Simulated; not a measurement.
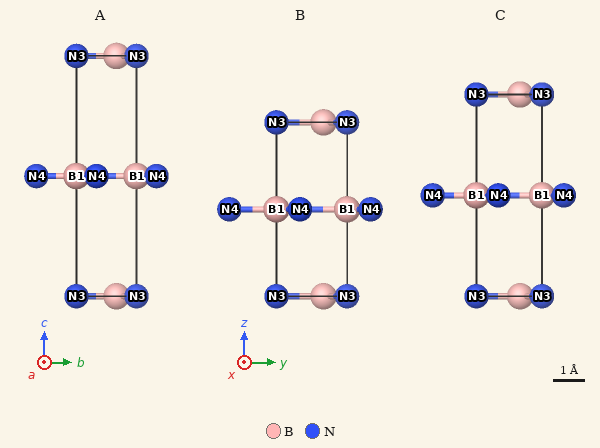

Crystalline BN (P-6m2): the ratio of the cell's length along z to its lengths across, counted as 1 for the reference, is changed at fixed volume (a c/a path), with the atoms kept at their fractional coordinates. x, y and z are the Cartesian axes of the input. Style: ball-and-stick. Shown: the cell of the calculation, repeated 1 × 1 × 1 with one cell outlined, along the a axis.

Method: DFT PBE+D3(BJ), scalar-relativistic, plane waves, PAW. Set-up: plane-wave cutoff 420 eV; k-point mesh 12 × 12 × 4; occupations gaussian; smearing width 0.05 eV; no spin polarisation. Energies (free energies at the smearing named) are counted from the cell as listed in its source, which wasn't relaxed.

> Rank the frames from lowest to highest energy.

Lowest first: C (the relative ratio 1.00, 0 meV/atom), B (the relative ratio 0.80, 332 meV/atom), A (the relative ratio 1.30, 540 meV/atom). Over the whole scan: the lowest computed point lies at the relative ratio 1.00 (0 meV/atom). At the ends of the scan the energy is 332 meV/atom (0.80) and 540 meV/atom (1.30). The unrelaxed reference is under a pressure of −1.2 GPa. The distortion keeps the space group P-6m2. At the relative ratio 1.30 the cell of the drawing goes a 2.510 → 2.300 Å, b 2.510 → 2.300 Å, c 6.690 → 7.969 Å.

Run times: 9 of the runs behind this (PBE+D3(BJ) single point; inputs of 4 atoms) took 1 to 1.2 s of wall time each (median 1.2 s), on one thread (processor not recorded). The program was a development build.
